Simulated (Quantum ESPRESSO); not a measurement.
**Energy of LiTaO$_{3}$ along an even scaling of the cell**

System: LiTaO$_{3}$ (R3c, 10 atoms in the cell).
Method: Kohn-Sham DFT of a periodic cell, PBE, SSSP 1.3 efficiency PBE, no spin polarisation (Quantum ESPRESSO 7.5).

The 7 runs differ only in the geometry, by an even scaling of the cell at fixed fractional positions. The structure derives from an entry of the Crystallography Open Database.

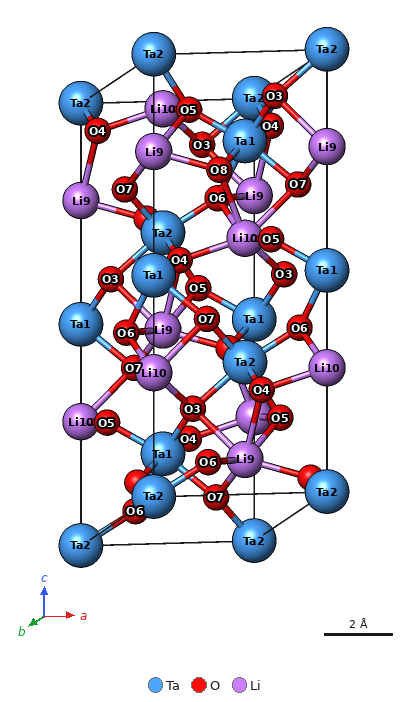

Figure 1. The structure of run 4 (ball-and-stick view of the cell 3 times as large as that of the calculation, set on its symmetry axes, seen at an oblique angle; atoms are numbered from 1 in the order of the input). An atom can appear more than once, as a periodic image.

## Input of run 4
```
&CONTROL
  calculation = 'scf'
  prefix = 'pwscf'
  outdir = './tmp'
  pseudo_dir = './pseudo'
  tstress = .true.
  disk_io = 'nowf'
/
&SYSTEM
  ibrav = 0
  nat = 10
  ntyp = 3
  ecutwfc = 55
  ecutrho = 440
  nbnd = 45
  occupations = 'smearing'
  smearing = 'fd'
  degauss = 0.00367493
/
&ELECTRONS
  conv_thr = 2d-09
  electron_maxstep = 120
  mixing_beta = 0.5
/
ATOMIC_SPECIES
Ta   180.9479 Ta_pbe_v1.uspp.F.UPF
O     15.9990 O.pbe-n-kjpaw_psl.0.1.UPF
Li     6.9400 li_pbe_v1.4.uspp.F.UPF
CELL_PARAMETERS angstrom
   2.5770000000    1.4878316437    4.5943333333
  -2.5770000000    1.4878316437    4.5943333333
   0.0000000000   -2.9756632874    4.5943333333
ATOMIC_POSITIONS crystal
Ta     0.4991000000    0.4991000000    0.4991000000
Ta     0.9991000000    0.9991000000    0.9991000000
O      0.1363000000    0.7735700000    0.3807300000
O      0.7735700000    0.3807300000    0.1363000000
O      0.3807300000    0.1363000000    0.7735700000
O      0.8807300000    0.2735700000    0.6363000000
O      0.6363000000    0.8807300000    0.2735700000
O      0.2735700000    0.6363000000    0.8807300000
Li     0.2192000000    0.2192000000    0.2192000000
Li     0.7192000000    0.7192000000    0.7192000000
K_POINTS automatic
6 6 6 0 0 0
```

Command:
```bash
OMP_NUM_THREADS=1 mpirun -n 2 pw.x -nk 2 -in pw.in > pw.out
```

Run 2 differs from it as follows:
```diff
-   2.5770000000    1.4878316437    4.5943333333
-  -2.5770000000    1.4878316437    4.5943333333
-   0.0000000000   -2.9756632874    4.5943333333
+   2.5421714062    1.4677233457    4.5322401360
+  -2.5421714062    1.4677233457    4.5322401360
+   0.0000000000   -2.9354466914    4.5322401360
```

## Results, with one run withheld

| run | volume per atom (Å³) | free energy per atom, from the lowest run given (meV) | pressure (GPa) | gap on the mesh (eV) |
| --- | --- | --- | --- | --- |
| 1 | 9.935 | 58.55 | 22.47 | 4.18 |
| 2 | 10.146 | ? | ? | ? |
| 3 | 10.358 | 15.00 | 10.49 | 4.00 |
| 4 | 10.569 | 4.30 | 5.38 | 3.91 |
| 5 | 10.781 | 0.00 | 0.78 | 3.82 |
| 6 | 10.992 | 1.48 | −3.36 | 3.73 |
| 7 | 11.203 | 8.16 | −7.10 | 3.65 |

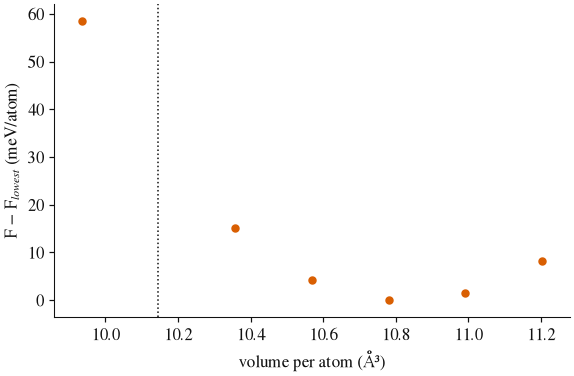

Figure 2. Free energy per atom of the runs given; the dotted line marks run 2.

Fit the runs given and predict run 2.

A cubic polynomial in V^(−2/3) (the Birch–Murnaghan form), fitted to the 6 runs given, misses them by at most 0.01 meV per atom. With x = V^(−2/3) − 0.20690 Å⁻², it reads F = 2.5482 + 2079.1 x + 4.0107e+05 x² + 2.6603e+05 x³ (meV per atom). At run 2 it gives 32.87 meV per atom, and the run itself gives 32.82. The slope of the fit gives a pressure −dF/dV of 16.41 GPa there, and the run prints 16.17 GPa. The two needn't agree exactly: the fit is approximate, and the printed stress is taken on a finite basis. The fit has its minimum at 10.829 Å³ per atom, where V d²F/dV² gives 219 GPa. Cell shape and fractional positions are held, so this is the stiffness under even scaling; the relaxed bulk modulus wasn't computed. The gap on the mesh goes, without turning, from 4.18 eV in run 1 to 3.65 eV in run 7; run 2 has 4.09 eV. These are gaps of this functional on this mesh, which can miss the band edges; they aren't the measured gap.

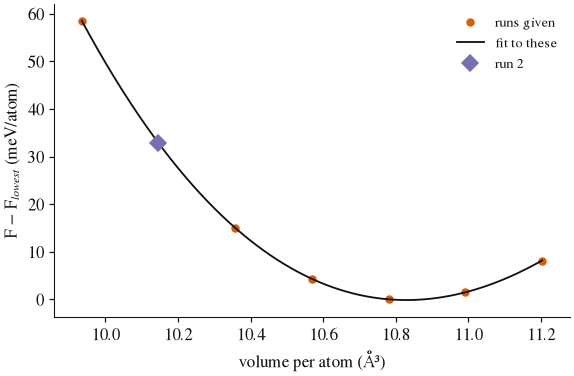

Figure 3. The fit and the withheld run.

## Some lines of the output (run 2)
```
[...]
     total energy              =    -562.71442594 Ry
     total energy              =    -563.56696057 Ry
     total energy              =    -563.80523245 Ry
     total energy              =    -563.81574498 Ry
     total energy              =    -563.81560325 Ry
     total energy              =    -563.81579944 Ry
     total energy              =    -563.81581012 Ry
     total energy              =    -563.81581240 Ry
     total energy              =    -563.81581255 Ry
     the Fermi energy is    10.7631 ev
!    total energy              =    -563.81581256 Ry
     The total energy is F=E-TS. E is the sum of the following terms:
     Computing stress (Cartesian axis) and pressure
          total   stress  (Ry/bohr**3)                   (kbar)     P=      161.71
```

Notes on the run: negative rho. Spin–orbit coupling is left out, which matters for Ta.

Run times: 7 timed runs behind this (PBE single point; inputs of 10 atoms) needed 54 to 76 s of wall time each (median 65 s), on 2 MPI ranks of Intel Xeon 6975P-C (Granite Rapids). The hosts were shared with other jobs.
